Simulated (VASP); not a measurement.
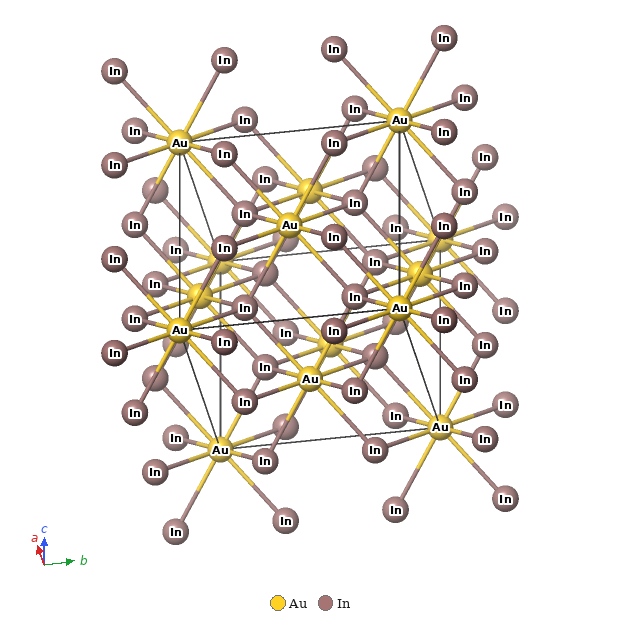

In₂Au (space group Fm-3m, No. 225). Coordinates: the end point of a relaxation with VASP Kohn-Sham DFT of a periodic cell, PBEsol with D4, VASP PAW PBE potentials, recommended in VASP 6.6.1.

Bonds are taken as Au–In below 3.2 Å; no other contact counts. The graph is simplified in the usual way: terminal and isolated atoms are pruned, two-connected atoms become edges.

Question: What kind of net remains, and which atoms are its nodes?

Answer: A binodal (4,8)-connected, three-periodic net: In is a 4-connected node; Au is an 8-connected node, in the ratio 2:1.

Question: Which named net is it?

Answer: It is the flu net, known from fluorite.

Question: Is the net interpenetrated?

Answer: It is a single net, without interpenetration.

Question: How many nodes does the smallest cycle have?

Answer: Four.

The simplified net, drawn on the atoms' positions. Nodes are coloured by element. Edges to nodes outside the piece are drawn as stubs.

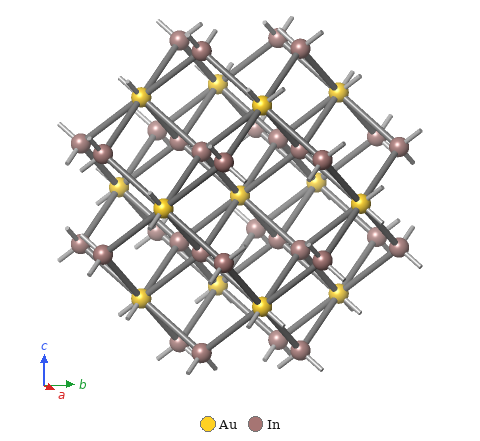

The PBEsol+D4 cell relaxation behind this (3 atoms in its input) took 2.7 min of wall time on one MPI rank of AMD EPYC 7R43 (Zen 3). Launch command: `mpirun -np 1 vasp_std > vasp.out`. The host was shared with other jobs, which can slow a run.
